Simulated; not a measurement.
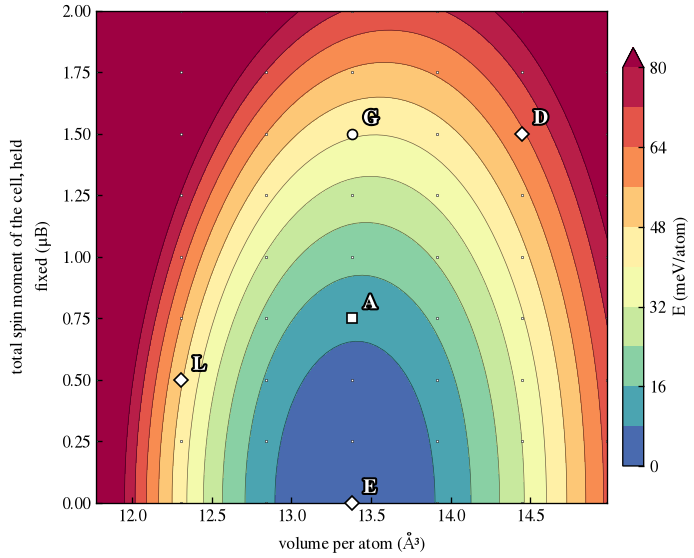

NiS (P6_3/mmc, No. 194; 4 atoms in the cell). The energy is mapped over volume and a fixed ferromagnetic moment. First axis: volume per atom. Second axis: total spin moment of the cell, held fixed. Nothing is relaxed (shape and fractional coordinates fixed). Grid: 7 × 9 points. Points are written as (first, second). All energies are given in meV/atom relative to the lowest grid point. The moment is held fixed and parallel; antiferromagnetic orders weren't tried. The calculation used an electronic-structure code, DFT PBE, scalar-relativistic, plane waves, PAW. Settings: cutoff 520 eV, k-mesh 15×15×8 in the order of the run's cell vectors, gaussian smearing 0.15 eV.

The picture shows filled contours, dots at the grid points, one colour for all values above the top of the scale, lettered points. Between grid points the surface is interpolated.

**Is G the lowest point of the computed grid?**

No. G lies 41 meV/atom above the lowest grid point, which is at (13.38 Å³, 0.00 μB).

**Rank the lettered points by energy, lowest first.**

E (0 meV/atom), A (11 meV/atom), G (41 meV/atom), L (49 meV/atom), D (63 meV/atom).

Timing: the run behind this (4 atoms in its input) took 14 min of wall time on 4 threads of Arm Neoverse V1. Launch command: `dft run input.yaml --threads 4 --pin off --max-ram 8192MiB --backend cpu --events-out ev --progress --plain --runs-dir out`. The host was shared with other jobs. The program was a development build.
